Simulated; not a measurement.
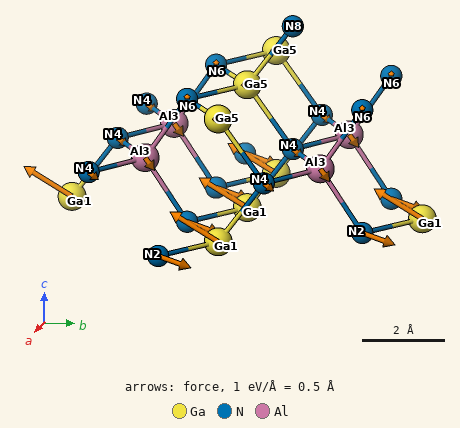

Starting geometry of a slab of composition Al3Ga4N7 (cut from the P-4m2 phase) with the computed forces as orange arrows. The picture is a ball-and-stick view of the atoms within 5.0 Å of the atom that moves most (axes of the 2 × 2 repeat of the cell, outlined in the plane, without the vacuum), seen slightly off an axis.

Case: (1 0 0) slab, atoms relaxed. The slab is the (1 0 0) face of AlGaN2.

Method: DFT PBEsol, scalar-relativistic, plane waves, PAW. Set-up: plane-wave cutoff 420 eV; k-point mesh 8 × 6 × 1; occupations gaussian; smearing width 0.05 eV; no spin polarisation; dipole correction; atoms relaxed in a fixed cell; force threshold 0.02 eV/Å; at most 60 steps.

Question: What follows when this structure is relaxed?

Answer: It isn't relaxed: the largest force vector, on Ga atoms, is 2.83 eV/Å. The atoms end up moving mostly along the starting forces (cosine between the two patterns 0.85). Over 5 geometry steps the energy falls by 0.878 eV per cell of the calculation. The largest force component goes from 2.5 to 0.016 eV/Å. The largest moves relative to the layer's centre, 0.27 Å, are those of Ga1 and Ga13. Ga1 goes at 40° to the normal (+c side). By element the largest moves are Ga 0.27 Å, N 0.05 Å, Al 0.05 Å. The lattice vectors keep their values. Among the contacts that change: Ga1–N2 1.948 → 1.836 Å, N4–Ga5 1.948 → 1.980 Å, Al3–N6 1.895 → 1.927 Å, N2–Al3 1.895 → 1.872 Å. Among the angles between lasting bonds that change: Ga1–N2–Ga1 107.5° → 117.7°, N2–Ga1–N2 107.5° → 117.7°, Ga1–N4–Ga5 107.5° → 98.3°.

Run time: the PBEsol relaxation behind this (14 atoms in its input) took 1.7 min (wall time) on one thread of AMD EPYC 9R45 (Zen 5), with a peak memory of 0.75 GiB. Launch command: `dft run input.yaml --threads 1 --pin off --max-ram 2560MiB --backend cpu --events-out ev --progress --plain --runs-dir out`. The host was shared, and the program was a development build.
